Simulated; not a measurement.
# Single-point calculation, with input and output: B₆N₆Cl (part 3 of 3)

The same run, continued: B₆N₆Cl (slab, 13 atoms in the cell); DFT PBEsol, scalar-relativistic, plane waves, PAW, PAW set soft_1, spin-polarised; cutoff 420 eV, 6×7×1 k-mesh, Gaussian smearing of 0.05 eV, collinear spins. The structure derives from a Materials Project entry.

Geometry of the input (Å; fractional positions):
```
5.0086  0.0000  0.0000
0.0000  4.1595  0.0000
0.0000  0.0000  21.1332
B  0.2500  0.7285  0.1893
B  0.7500  0.7285  0.1893
N  0.0000  0.6381  0.2184
N  0.5000  0.6381  0.2184
B  0.0000  0.4570  0.2768
B  0.5000  0.4570  0.2768
N  0.2500  0.3638  0.3028
N  0.7500  0.3638  0.3028
B  0.2500  0.1532  0.3629
B  0.7500  0.1532  0.3629
N  0.0000  0.0646  0.3849
N  0.5000  0.0646  0.3849
Cl 0.1250  0.3146  0.5169
```

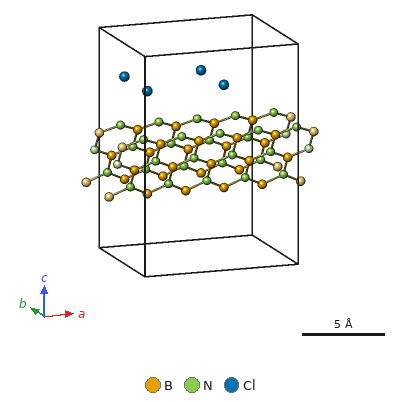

The structure (ball-and-stick view of the 2 × 2 repeat of the cell, with the vacuum cut short, seen slightly off an axis; neighbours outside the cell are drawn fainter). An atom can appear more than once, as a periodic image.

## The program's output, continued
```
--- Per-component energies (eV) ---
  E_band       = -571.037893
  E_kinetic    = 1215.874425
  E_local      = -22772.242425  (includes V_loc(G=0)·N_el)
  E_nonlocal   = 295.950296
  E_hartree    = 10808.513370
  E_xc         = -641.500139
  E_vxc        = -777.805675  (∫ρ·V_xc dr)
  E_paw        = -1834.641718  (= ΣΔE_a)
  E_vpaw       = -144.679385  (= ΣTr[D̂ρ^β])
  E_aug_tail   = 0.005397  (compensation charges beyond the density's cutoff)
  E_efield     = 0.023746  (sawtooth field / dipole correction)
  E_vefield    = -5.168448  (∫n·V_field dr)
  E_ewald      = 8677.764516
  E_core_change = 0.335291  (= ΣΔE_core)
  E_smearing   = -0.009831  (= −TS)
  E_closure    = -0.000000  (closes the sum)
  Σ components = -4249.927071   (vs F -4249.927071, Δ=0.00e0)
--- Forces (eV/Å), atoms counted from 1 ---
  atom   1  B      0.02876945    -0.75666474     1.35100767
  atom   2  B     -0.02960600    -0.76632851     1.36998080
  atom   3  N     -0.00922664     1.61847899    -2.51011600
  atom   4  N      0.01104535     1.60898753    -2.48093027
  atom   5  B     -0.00461292    -0.71722524     0.80884536
  atom   6  B      0.00225077    -0.67787375     0.74355364
  atom   7  N      0.11757499    -0.57829195     0.79617112
  atom   8  N     -0.10636851    -0.57226448     0.77855764
  atom   9  B     -0.00746478     0.63415464    -0.52364058
  atom  10  B     -0.02377916     0.53990045    -0.39811362
  atom  11  N      0.07588549    -0.13637239     0.65469242
  atom  12  N      0.00338335     0.01528609    -0.10681242
  atom  13  Cl    -0.05784932    -0.21175227    -0.48327214
  max |Σ_I F_I| component: 7.64e-5 eV/Å
--- Band table (eV; the first three rows and the last of 44) ---
  k-point 0 ↑: bands = ["-21.8047", "-20.3067", "-19.4390", "-18.7242", "-18.3697", "-17.9355", "-16.2571", "-13.1045", "-12.2868", "-11.9307", "-11.4003", "-9.9933", "-8.6862", "-8.5199", "-8.4808", "-8.4681", "-7.5410", "-7.5072", "-6.4563", "-6.2198", "-5.7130", "-5.0863", "-4.6721", "-4.4557", "-4.1135", "-3.9622", "-3.8102", "-3.5528", "-2.0529", "-0.7239", "-0.0162", "0.8243", "0.9510", "1.4711", "2.1472", "2.3043", "3.5864", "3.7550", "4.3208", "4.8124", "4.8625"]
  k-point 1 ↑: bands = ["-21.7845", "-20.3029", "-19.4332", "-18.7161", "-18.3850", "-17.9302", "-16.2486", "-13.1049", "-12.2935", "-11.9491", "-11.4013", "-9.9998", "-8.9485", "-8.5366", "-8.4866", "-8.4632", "-7.5403", "-7.4801", "-6.4599", "-6.0535", "-5.7850", "-5.0880", "-4.7575", "-4.4583", "-4.2086", "-3.9643", "-3.8038", "-3.5775", "-1.9410", "-0.7131", "-0.0896", "0.8939", "1.0586", "1.5226", "2.2852", "2.4981", "3.7261", "3.9348", "4.4983", "4.8442", "5.0074"]
  k-point 2 ↑: bands = ["-21.7377", "-20.2955", "-19.4200", "-18.6978", "-18.4200", "-17.9181", "-16.2294", "-13.1066", "-12.3090", "-11.9896", "-11.4026", "-10.0140", "-9.3968", "-8.5304", "-8.4997", "-8.4525", "-7.5659", "-7.5388", "-6.4681", "-5.9394", "-5.7346", "-5.0908", "-4.9378", "-4.5345", "-4.3085", "-3.9853", "-3.7907", "-3.6244", "-1.6990", "-0.7017", "-0.2533", "1.0167", "1.2123", "1.6442", "2.8033", "3.1055", "3.9165", "4.5338", "4.8480", "5.1804", "5.4294"]
  k-point 21 ↓: bands = ["-20.9398", "-20.9321", "-19.3849", "-19.3805", "-17.3798", "-17.3527", "-15.2803", "-11.7169", "-11.7099", "-11.2015", "-11.1962", "-9.8030", "-9.7894", "-8.9258", "-8.9115", "-8.4779", "-8.4725", "-7.8781", "-7.8647", "-6.4013", "-6.3931", "-4.2447", "-4.1210", "-3.6701", "-3.4333", "-3.4289", "-3.3642", "-3.2445", "-2.8679", "-2.6002", "0.2263", "0.2296", "3.0871", "3.0887", "4.1195", "4.1229", "4.8601", "4.8846", "5.0907", "5.0977", "5.8955"]
--- Löwdin populations: 13 sites ---
  site symbol       q [e]    m [muB]
     0      B      2.6740    -0.7675
     1      B      2.6720    -0.7642
     2      N      5.2998     0.0097
     3      N      5.2998     0.0073
     4      B      2.6461    -0.0542
     5      B      2.6463    -0.0566
     6      N      5.2925     0.1149
     7      N      5.2921     0.1172
     8      B      2.6661    -0.0703
     9      B      2.6636    -0.0729
    10      N      5.1766     0.7895
    11      N      5.1472     0.8293
    12     Cl      7.0596     0.9232
  spilling = 0.008443 (of n_electrons = 55.000000)
```

## Summary

- outcome: converged
- electrons treated: 55
- free energy: −4249.9271 eV
- work function, top face: 8.06 eV
- work function, bottom face: 5.11 eV
- Fermi energy: −3.229 eV
- gap on the k-point mesh: none (metallic)
- net moment of the cell: 1.00 μB
- integrated absolute moment: 4.41 μB
- work function (upper face): 8.06 eV
- largest force (length of the vector): 2.987 eV/Å
- hardware: 1 thread of Arm Neoverse N1, 98 GiB of memory available, shared host
- wall time: 6.8 min
- peak memory: 0.9 GiB

Notes on the run: the PAW datasets were made with another functional.
